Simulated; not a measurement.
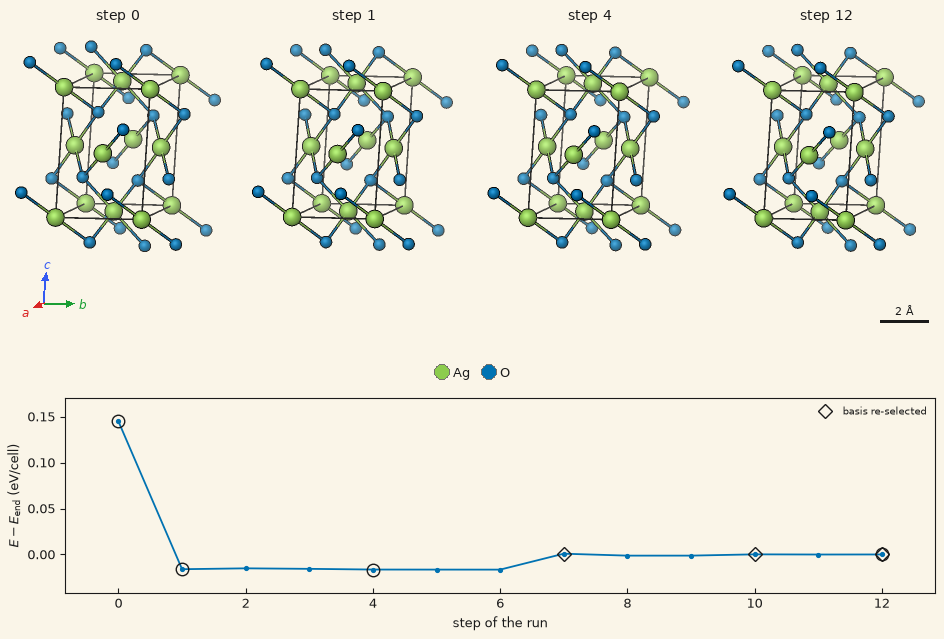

Frames of a relaxation of crystalline AgO (built on the database structure type), marked on the history of the run. The picture is a ball-and-stick view of the cell of the calculation, seen slightly off an axis.

All numbers below come from an electronic-structure code, DFT, PBEsol, plane waves, PAW.

Input
```yaml
crystal:
  lattice:
    - [5.7602368403, 0.0, 0.005234593]
    - [0.0, 3.7223631451, 0.0]
    - [-1.6304276331, 0.0, 5.3530387539]
  atoms:
    - { symbol: Ag, position: [0.0, 0.5, 0.5] }
    - { symbol: Ag, position: [0.0, 0.0, 0.0] }
    - { symbol: Ag, position: [0.5, 0.5, 0.0] }
    - { symbol: Ag, position: [0.5, 0.0, 0.5] }
    - { symbol: O, position: [0.7070334036, 0.1841082221, 0.2819518791] }
    - { symbol: O, position: [0.2929665964, 0.6841082221, 0.2180481209] }
    - { symbol: O, position: [0.2929665964, 0.8158917779, 0.7180481209] }
    - { symbol: O, position: [0.7070334036, 0.3158917779, 0.7819518791] }
kpoints:
  mp_grid: { grid: [4, 6, 4] }
hamiltonian:
  xc: pbesol
scf:
  occupations: { method: fermi_dirac, width: 0.02 }
relax:
  f_tol: 0.005
  cell: {}
```

Command:
```bash
dft run input.yaml --threads 2 --pin off --max-ram 29491MiB --backend cpu --events-out ev --progress --plain --runs-dir out
```

Describe the path.

Answer. The largest moves relative to the cell, 0.055 Å, are those of O5, O6, O7 and O8. O7 goes roughly along +b. Ag stays in place. The volume changes by −7.1 %, with a 5.760 → 5.731 Å (−0.5 %), b 3.722 → 3.548 Å (−4.7 %), c 5.596 → 5.510 Å (−1.5 %), β 106.9° → 107.8°. Among the contacts that change: Ag1–O5 2.127 → 2.091 Å, Ag3–O6 2.056 → 2.028 Å, Ag3–O5 2.050 → 2.023 Å. The space group stays P2_1/c (No. 14). After 9 accepted moves (12 points after the start) the energy has fallen by 0.145 eV per cell of the calculation. Largest force component: 0.16 eV/Å at the start, 0.00028 eV/Å at the end. The pressure goes from −6.38 to 0.00 GPa. The SCF was repeated 3 times at an unchanged geometry on a basis and grid sized afresh for the cell, which shifted the energy by 17.3 meV per cell of the calculation at most. Cost: 51 s on 2 threads of AMD EPYC 7R13 Processor (Zen 3) (shared host), peak memory 0.67 GiB. Energy changes below include the shifts from bases selected anew. From step 0 to 1: O atoms move most (0.06 Å), volume −7.6 %, energy −0.161 eV per cell of the calculation. From step 1 to 4: volume +0.9 %, energy −0.4 meV per cell of the calculation. From step 4 to 12: O atoms move most (0.02 Å), volume −0.4 %, energy +16.4 meV per cell of the calculation.
